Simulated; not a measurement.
Given this structure:

```
In Se
1.0
     4.04415    0.00000    0.00000
    -2.02207    3.50234    0.00000
     0.00000    0.00000   28.85662
In Se
6 9
Cartesian
  0.0000 0.0000 8.2835
  2.0221 1.1674 2.2950
  2.0221 1.1674 17.9024
  0.0000 2.3349 11.9138
  0.0000 2.3349 27.5213
  0.0000 0.0000 21.5327
  0.0000 0.0000 5.8210
  0.0000 2.3349 3.5959
  0.0000 0.0000 0.1177
  2.0221 1.1674 15.4398
  0.0000 0.0000 13.2148
  2.0221 1.1674 9.7366
  0.0000 2.3349 25.0587
  2.0221 1.1674 22.8336
  0.0000 2.3349 19.3555
```

> Before looking at a picture, describe the arrangement of atoms.

The compound is In$_{2}$Se$_{3}$. The atoms follow space group R3m (No. 160); the Bravais lattice is rhombohedral (trigonal R). The cell has 15 atoms, namely 6 In, 9 Se. In takes two kinds of site: 3a with four Se at 2.46 to 2.75 Å; 3a with six Se in a distorted octahedral arrangement at 2.67 to 3.19 Å. Se takes three kinds of site: 3a with one In at 2.46 Å; 3a with three In in a trigonal pyramidal arrangement at 2.67 Å; 3a with six In in a distorted octahedral arrangement at 2.75 to 3.19 Å. The contacts within bonding distance build In2Se3 layers parallel to (001).

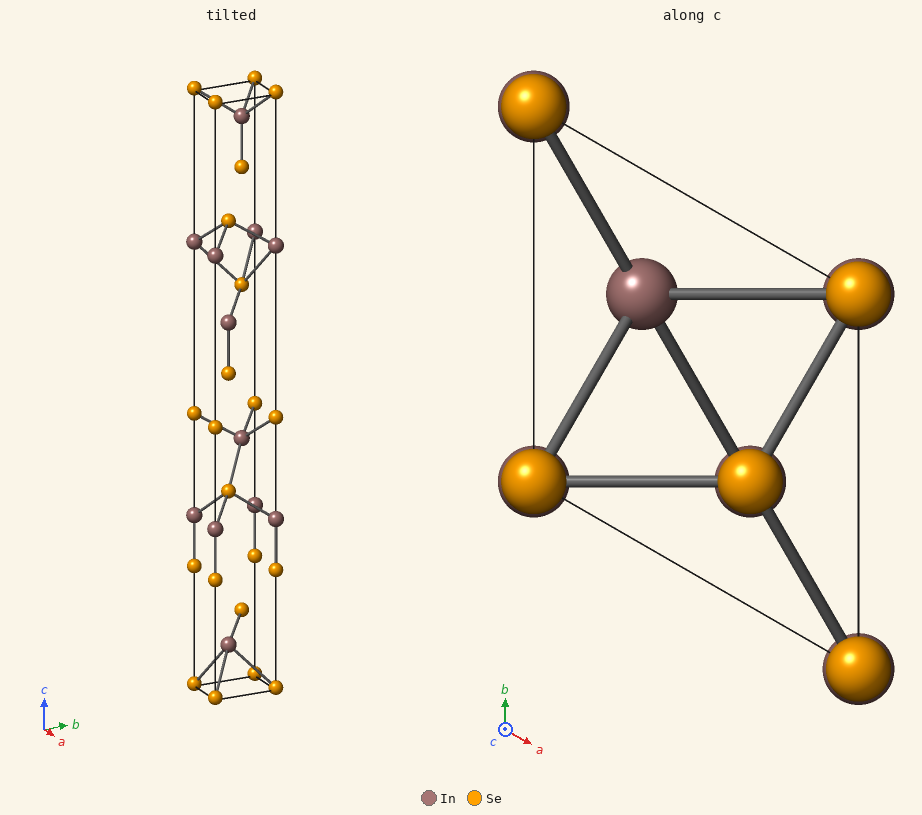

Shown here is a ball-and-stick view of the crystal, taken slightly off an axis and along the c axis. The box is the conventional unit cell; atoms on or close to its faces, edges and corners are drawn wherever they repeat.

Provenance: a structure based on an entry of the Crystallography Open Database. This is the structure after a relaxation with DFT PBE+D3(BJ), scalar-relativistic, plane waves, PAW.

Timing: the PBE+D3(BJ) cell relaxation behind this (5 atoms in its input) took 1.7 min of wall time on 2 threads of Intel Xeon Platinum 8559C (Emerald Rapids), with a peak memory of 0.74 GiB. Launch command: `dft run input.yaml --threads 2 --pin off --max-ram 5120MiB --backend cpu --events-out ev --progress --plain --runs-dir out`. The host was shared with other jobs. The program was a development build.
